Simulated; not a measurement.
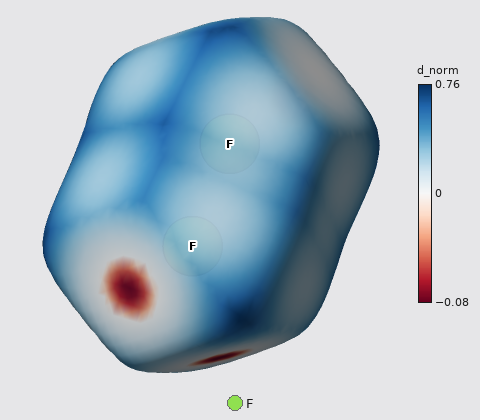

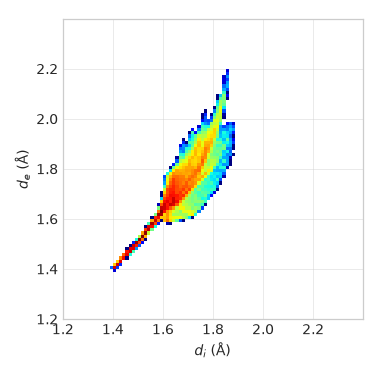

Hirshfeld surface computed for the F2 molecule in F (C2/m, No. 12), coloured by d_norm. The second picture is its fingerprint plot, coloured by area on a logarithmic scale (blue little, red much).

The surface is where the fragment's share of the procrystal density (the sum of the densities of spherically averaged neutral Hartree-Fock atoms) equals one half. d_i and d_e are the distances from the surface to the nearest nucleus inside and outside; d_norm adds both, each measured against its van der Waals radius (Alvarez: F 1.46 Å), so red marks contacts shorter than the sum of radii, white equal and blue longer.

Origin of the cell: a calculation's input that goes back to an entry of the Crystallography Open Database (an earlier step may have relaxed or displaced it).

```xyz
8
Lattice="5.5000 0.0000 0.0000 0.0000 3.2800 0.0000 -1.5360 0.0000 7.1200" Properties=species:S:1:pos:R:3 pbc="T T T"
F     0.1242    0.0000    0.7092
F     3.8398    0.0000    6.4109
F     1.8559    0.0000    4.2720
F     2.1081    0.0000    2.8480
F     2.8742    1.6400    0.7092
F     1.0898    1.6400    6.4109
F    -0.8941    1.6400    4.2720
F     4.8581    1.6400    2.8480
```

Which contact with the surroundings is the closest relative to the atoms' sizes?

F···F at 2.80 Å, 96 % of the sum of the van der Waals radii.

How is the surface shared among contacts (both directions of a pair summed)?

F···F 100 %.

Give the size and shape of the surface.

It encloses about 30.4 Å³, has an area of about 50 Å² and a globularity of 0.95 (1 for a sphere).

Where does the fingerprint reach closest to the origin?

The smallest d_i + d_e is about 2.8 Å, which belongs to the shortest contact, F···F at 2.80 Å; d_e runs from 1.40 to 2.16 Å.

The run behind this (4 atoms in its input) took 3.6 min (wall time) on one thread (processor not recorded). The program was a development build.
